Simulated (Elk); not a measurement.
Single-point calculation of SnS₂

SnS₂ (P-3m1, 3 atoms in the cell), computed with DFT, PBEsol, all-electron APW+lo, Dirac cores, scalar-relativistic bands; ground state, no spin polarisation (Elk 11.2.3 (patched build)).

The structure derives from an entry of the Crystallography Open Database.

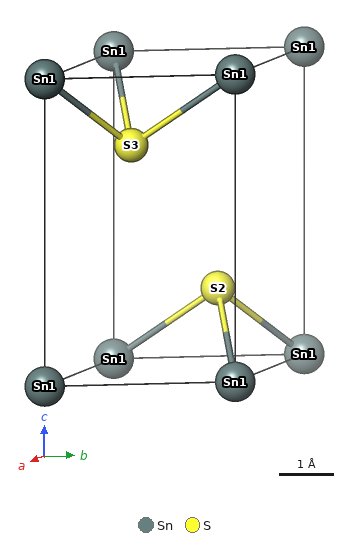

*The structure as given in the input (ball-and-stick view of the cell of the calculation, seen slightly off an axis; atoms are numbered from 1 in the order of the input).*

Near neighbours in the crystal (not all of them lie inside the picture): Sn has 6 S at 2.56 Å; S has 3 Sn at 2.56 Å.

The input (elk.in)
```
tasks
  0

xctype
  22

rgkmax
  7.5

gmaxvr
  14.0

lmaxapw
  9

lmaxo
  7

lmaxi
  2

nrmtscf
  1.5

lradstp
  4

nempty
  5

epspot
  1e-06

epsengy
  0.0001

maxscl
  150

swidth
  0.001

sppath
  './'

avec
  6.87671336753 0.00000000000 0.00000000000
  -3.43835668378 5.95540847083 0.00000000000
  0.00000000000 0.00000000000 11.08891289930

atoms
  2
  'Sn.in'
  1
  0.000000000000 0.000000000000 0.000000000000   0.000 0.000 0.000
  'S.in'
  2
  0.333333333333 0.666666666667 0.250000000000   0.000 0.000 0.000
  0.666666666667 0.333333333333 0.750000000000   0.000 0.000 0.000

ngridk
  6 6 4
```

Launched with:
```bash
OMP_NUM_THREADS=1 elk
```

Standard output
```
┌─────────────────────────────────┐
│ Elk code version 11.2.3 started │
└─────────────────────────────────┘

Info(readinput): the functional depends on the density's gradient
 twice the muffin-tin radial points are taken where nrmtscf is not given

┌──────────────────┐
│ Current task : 0 │
└──────────────────┘

Warning(gndstate): core states of species 1 leak from the muffin-tin :   0.2073051431E-03

Warning(gndstate): core states of species 2 leak from the muffin-tin :   0.2039563283E-03

┌──────────────────┐
│ Elk code stopped │
└──────────────────┘
```

INFO.OUT (set-up, first and last loops)
```
┌─────────────────────────┐
│ Elk code version 11.2.3 │
└─────────────────────────┘

All units are atomic (Hartree, Bohr, etc.)

┌─────────────────────────────────────────────────┐
│ Ground-state run starting from atomic densities │
└─────────────────────────────────────────────────┘

Lattice vectors :
   6.876713368       0.000000000       0.000000000
  -3.438356684       5.955408471       0.000000000
   0.000000000       0.000000000       11.08891290

Reciprocal lattice vectors :
  0.9136901557      0.5275192573      -0.000000000
   0.000000000       1.055038515       0.000000000
   0.000000000      -0.000000000      0.5666186906

Unit cell volume      :    454.1313141
Brillouin zone volume :   0.5462081248

Muffin-tin inner radius fraction :   0.1000000000E-01

Nuclei treated as point charges

Species : 1 (Sn)
 parameters loaded from : Sn.in
 name : tin
 nuclear charge    :   -50.00000000
 electronic charge :    50.00000000
 atomic mass :    216395.0922
 muffin-tin radius :    2.410000000
 number of radial points in muffin-tin :    897
 inner part over the whole radius :   0.9322952396E-02
 number on inner part of muffin-tin    :    641
 approximate nuclear radius :   0.8828114845E-04
 number of mesh points to nuclear radius :    338
 atomic positions (lattice), magnetic fields (Cartesian) :
  1 :   0.00000000  0.00000000  0.00000000    0.00000000  0.00000000  0.00000000

Species : 2 (S)
 parameters loaded from : S.in
 name : sulphur
 nuclear charge    :   -16.00000000
 electronic charge :    16.00000000
 atomic mass :    58450.91931
 muffin-tin radius :    2.040000000
 number of radial points in muffin-tin :    597
 inner part over the whole radius :   0.9905094891E-02
 number on inner part of muffin-tin    :    421
 approximate nuclear radius :   0.6195814986E-04
 number of mesh points to nuclear radius :    200
 atomic positions (lattice), magnetic fields (Cartesian) :
  1 :   0.33333333 -0.33333333  0.25000000    0.00000000  0.00000000  0.00000000
  2 :  -0.33333333  0.33333333 -0.25000000    0.00000000  0.00000000  0.00000000

Total number of atoms per unit cell :    3
Total muffin-tin volume :    129.7555217
 ratio of muffin-tin to unit cell volume :   0.2857224720

Spin treatment :
 spin-unpolarised

Number of Bravais lattice symmetries :   24
Number of crystal symmetries         :   12
Crystal has inversion symmetry
Real symmetric eigensolver will be used

k-point grid :      6     6     4
k-point offset :    0.000000000       0.000000000       0.000000000
k-point set is reduced with full crystal symmetry group
Total number of k-points :       24

Muffin-tin radius times maximum |G+k| :    7.500000000
 using average radius
Maximum |G+k| for APW functions       :    3.466872111
Maximum (1/2)|G+k|²                   :    6.009601117
Maximum |G| for potential and density :    14.00000000
Constant for pseudocharge density :    8
 order of it for each species :   15  15
 order of it for pair densities of each species (exact exchange by exxq0 0: 16) :   14  10
Radial integration step length :    4

G-vector grid sizes :     32    32    50
Number of G-vectors :    21049

Maximum angular momentum used for
 APW functions            :    9
 outer part of muffin-tin :    7
 inner part of muffin-tin :    2

Total nuclear charge    :   -82.00000000
Total core charge       :    50.00000000
Total valence charge    :    32.00000000
Total excess charge     :    0.000000000
Total electronic charge :    82.00000000

Effective Wigner radius, rₛ :    1.097555092

Number of empty states         :     15
Total number of valence states :     32
Total number of core states    :     50

Third-order local-orbitals added for an l without core states : T
Total number of local-orbitals :     47

Exchange-correlation functional :     22     0     0
 PBEsol, Phys. Rev. Lett. 100, 136406 (2008)
 gradient requirement :    1
 generalised gradient approximation (GGA)

Smearing type :    3
 Fermi-Dirac
Smearing width :   0.1000000000E-02
Effective electronic temperature (K) :    315.7750248

Mixing type :    3
 Broyden mixing, J. Phys. A: Math. Gen. 17, L317 (1984)

Kohn-Sham potential initialised from atomic data

┌──────────────────────────────┐
│ Self-consistent loop started │
└──────────────────────────────┘

┌─────────────────┐
│ Loop number : 1 │
└─────────────────┘

Energies :
 Fermi                       :     0.60203599949861E-01
 sum of occupied eigenvalues :     -4182.9845942573
 electron kinetic            :      7300.3612055235
 core electron kinetic       :      7037.9612767856
 Coulomb                     :     -14061.937441826
 Coulomb potential           :     -11202.669270405
 nuclear-nuclear             :     -622.98189364125
 electron-nuclear            :     -15686.926630823
 Hartree                     :      2247.9710826386
 Madelung                    :     -8460.6028066234
 xc potential                :     -280.67652937528
 exchange                    :     -208.08055945195
 correlation                 :     -4.5188139824608
 electron entropic           :    -0.22094688885808E-11
 total energy                :     -6974.1756097371

Charges :
 core                        :    50.00000000
 valence                     :    32.00000000
 interstitial                :    6.282178288
 muffin-tins (core leakage)
  species : 1 (Sn)
   atom 1                    :    47.43015045     (  0.2168367332E-03)
  species : 2 (S)
   atom 1                    :    14.14383563     (  0.2040946542E-03)
   atom 2                    :    14.14383563     (  0.2040946542E-03)
 total in muffin-tins        :    75.71782171
 total calculated charge     :    81.99983580
 total charge                :    82.00000000
 error                       :   0.1641977292E-03

[... loops left out ...]

┌──────────────────┐
│ Loop number : 15 │
└──────────────────┘

Energies :
 Fermi                       :     0.18213677542225
 sum of occupied eigenvalues :     -4176.6123245424
 electron kinetic            :      7302.0991031686
 core electron kinetic       :      7037.8980725842
 Coulomb                     :     -14063.005464390
 Coulomb potential           :     -11199.620467254
 nuclear-nuclear             :     -622.98189364125
 electron-nuclear            :     -15692.029129389
 Hartree                     :      2252.0055586398
 Madelung                    :     -8463.1952307634
 xc potential                :     -279.09096045741
 exchange                    :     -208.09745879268
 correlation                 :     -4.5229559118074
 electron entropic           :    -0.21607947271994E-11
 total energy                :     -6973.5267759260

Charges :
 core                        :    50.00000000
 valence                     :    32.00000000
 interstitial                :    6.361033374
 muffin-tins (core leakage)
  species : 1 (Sn)
   atom 1                    :    47.64037019     (  0.2073051431E-03)
  species : 2 (S)
   atom 1                    :    13.99929822     (  0.2039563283E-03)
   atom 2                    :    13.99929822     (  0.2039563283E-03)
 total in muffin-tins        :    75.63896663
 total calculated charge     :    81.99974069
 total charge                :    82.00000000
 error                       :   0.2593103934E-03

┌──────────────────────────────┐
│ Self-consistent loop stopped │
└──────────────────────────────┘

Warning : core states of species 1 leak from the muffin-tin :   0.2073051431E-03

Warning : core states of species 2 leak from the muffin-tin :   0.2039563283E-03

Wrote STATE.OUT
```

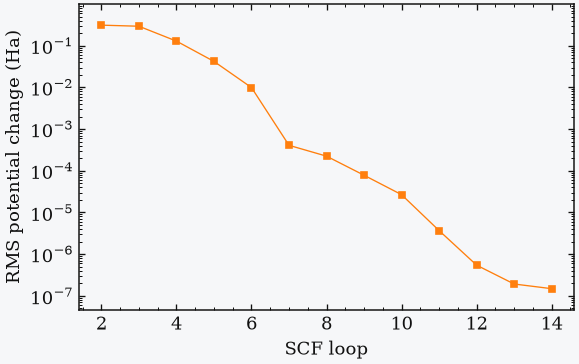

*Convergence of the self-consistent field: RMS potential change against the SCF loop.*

The residual falls at every step.

Summary

```csv
quantity,value
outcome,converged
space group (tolerance 0.01 Å),P-3m1 (164)
total energy,−6973.526776 hartree
Fermi energy,0.182137 hartree
gap on the k-point mesh,1.37 eV
hardware,"1 thread of Arm Neoverse V2, 24 GiB of memory available, shared host"
wall time,18 s
peak memory,0.07 GiB
```

The program warns: core states of species 1 leak from the muffin-tin; core states of species 2 leak from the muffin-tin.
